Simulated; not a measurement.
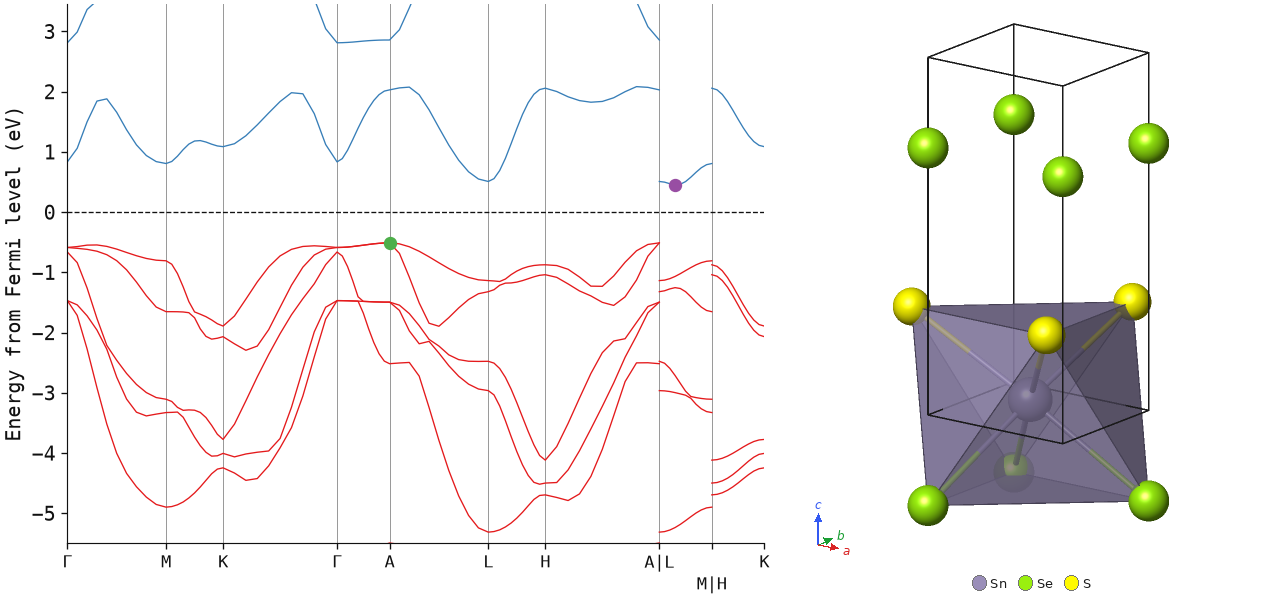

Band structure of SnSeS, space group P3m1, 3 atoms in the cell, relaxed with r2SCAN+rVV10 (a = 3.744 Å, c = 6.097 Å (hexagonal axes)), beside the structure. Level of theory: PBE, built-in PAW set, no spin polarisation, no spin-orbit coupling, 12×12×4 k mesh, 420 eV cutoff. Energies are counted from the Fermi level.

A semiconductor. The gap along this path is 0.96 eV and indirect, from the valence-band top at A to the conduction-band bottom between L and M; the smallest direct gap is 1.42 eV, at Γ. At L the lowest conduction band lies only 0.06 eV higher. At Γ the top valence band lies only 0.08 eV lower. Two bands meet at the valence-band top at A: it is doubly degenerate (spin aside). The top valence band spans 1.4 eV and the lowest conduction band 1.6 eV. The direct gaps are 2.54 eV at A, 1.62 eV at M and 1.65 eV at L.

Spin-orbit coupling is left out, which matters for Sn and Se. LDA, GGA and most meta-GGA functionals understate gaps. The cell comes from a database of computed structures, and whether it is the stable form of this composition wasn't checked.

Cost: the PBE band structure behind this (3 atoms in its input) needed 11 s of wall time on 2 threads of Arm Neoverse V1, with a peak memory of 0.43 GiB. Command: `dft run input.yaml --threads 2 --pin off --max-ram 2211MiB --backend cpu --events-out ev --progress --plain --runs-dir out`. The host was shared, and the program was a development build.
